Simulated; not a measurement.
The coordinates of a crystal:

Space group P-3m1 (No. 164). a = 2.951 Å, b = 2.951 Å, c = 15.628 Å, α = 90.00°, β = 90.00°, γ = 120.00°
```
atom  site  symmetry       x       y       z
  Ti    2d       3m.  0.6667  0.3333  0.7368
  Ti    2d       3m.  0.6667  0.3333  0.4288
   O    2c       3m.  0.0000  0.0000  0.3460
```

**Give a crystallographic description of this input.**

Composition: Ti$_{2}$O. Cell content 4 Ti, 2 O; Z = 2. The numbers of neighbours within bonding distance are Ti 3 to 6 (mean 4.5) and O 6. Some metal-metal contacts may not be counted.

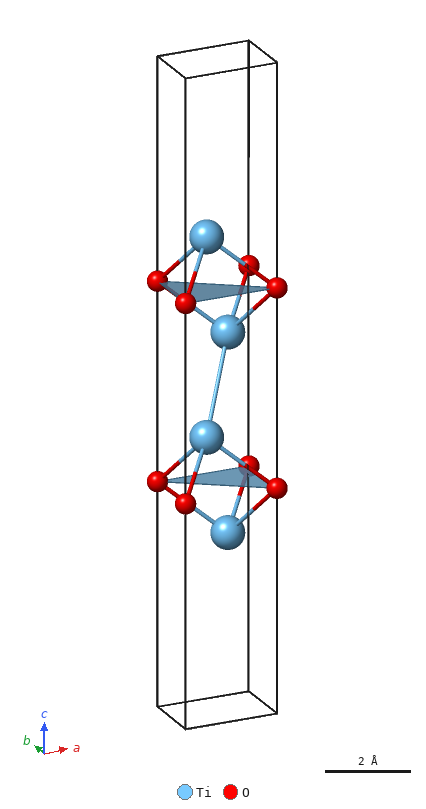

We look at a polyhedral model of the crystal slightly off an axis. The wireframe shows the simulation cell. Colours: titanium blue, oxygen red.

The structure was taken from a structure as deposited in the Crystallography Open Database. The crystal was then opened or pressed together across a cut. The program was used for an electronic-structure calculation on it.

Run time: the r2SCAN single point behind this (6 atoms in its input) needed 33 s (wall time) on 2 threads of virtual AMD Turin (Zen 5), with a peak memory of 1.1 GiB. The host was shared with other jobs. The program was a development build.
